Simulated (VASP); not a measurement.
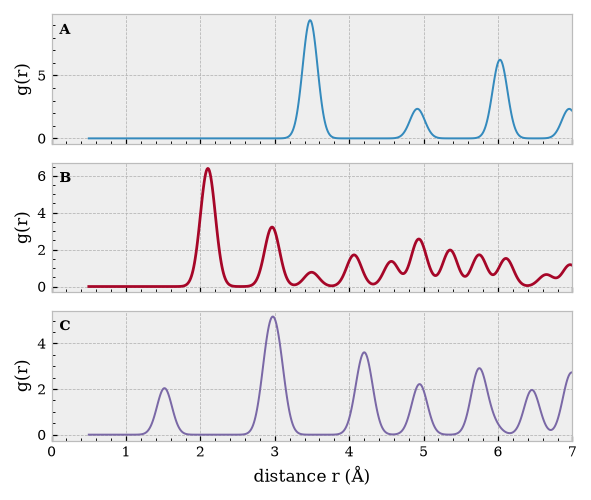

Element-resolved g(r), computed from the atomic positions of MgO2, each distance broadened by a Gaussian of σ = 0.10 Å. Structure used: coordinates from a relaxation with VASP Kohn-Sham DFT of a periodic cell, BLYP, VASP PAW PBE potentials, recommended in VASP 6.6.1.

```xyz
12
Lattice="4.9208 0.0000 0.0000 0.0000 4.9208 0.0000 0.0000 0.0000 4.9208" Properties=species:S:1:pos:R:3 pbc="T T T"
Mg    0.0000    0.0000    0.0000
Mg    2.4604    0.0000    2.4604
Mg    2.4604    2.4604    0.0000
Mg    0.0000    2.4604    2.4604
O     2.9027    4.4785    0.4423
O     4.4785    0.4423    2.9027
O     0.4423    2.9027    4.4785
O     2.0181    2.0181    2.0181
O     2.9027    2.9027    2.9027
O     4.4785    2.0181    0.4423
O     0.4423    4.4785    2.0181
O     2.0181    0.4423    4.4785
```

Question: Which pair of elements belongs to which panel?

Answer: panel A is Mg–Mg (first distance 3.48 Å); panel B is Mg–O (first distance 2.11 Å); panel C is O–O (first distance 1.53 Å).

Question: Tabulate the first and second shells, merging distances less than 0.12 Å apart and averaging over sites.

Answer:
```tsv
pair	first shell (Å)	neighbours in it	second shell (Å)	neighbours in the second
Mg–Mg	3.48	12 Mg per Mg	4.92	6
Mg–O	2.11	6 O per Mg	2.97	6
O–O	1.53	1 O per O	2.92	6
```

Cost: the BLYP cell relaxation behind this (12 atoms in its input) needed 15 min of wall time on one MPI rank of AMD EPYC 7R43 (Zen 3). The command was `mpirun -np 1 vasp_std > vasp.out`. The host was shared with other jobs.
